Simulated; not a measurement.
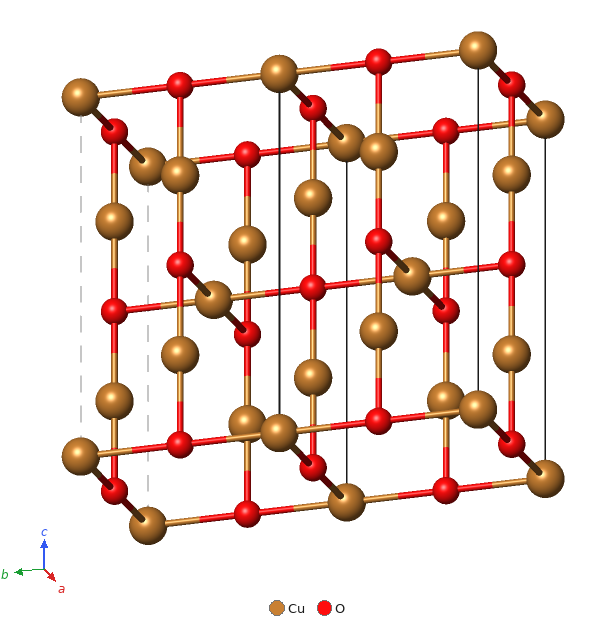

A ball-and-stick rendering, viewed from a general direction. A block of 1×2×1 cells is shown, with one conventional unit cell in solid outline. Cell: a = 4.064 Å, b = 4.064 Å, c = 7.427 Å, α = 90.00°, β = 90.00°, γ = 90.00°.

- The material is Cu₃O₂.
- Its lattice is body-centred tetragonal, its space group I4/mmm (No. 139).
- Cell content 6 Cu, 4 O; Z = 2.
- Each O atom is coordinated by four Cu in a distorted square planar arrangement at about 1.9 to 2.0 Å. Cu takes two kinds of site: 4d with two O in a linear arrangement at about 1.9 Å; 2a with four O in a square planar arrangement at about 2.0 Å. Some metal-metal contacts may not be counted.
- The bonds build a three-dimensional framework.

Starting structure: a structure listed in the Materials Project. Earlier steps of the study may have refined or changed the cell and positions. An electronic-structure calculation with the program was run on it.

Time and hardware: a run of the PBE+U single point behind this (5 atoms in its input) needed 20 s (wall time) on 2 threads of Arm Neoverse V2, with a peak memory of 0.77 GiB. The host was shared with other jobs. The program was a development build.
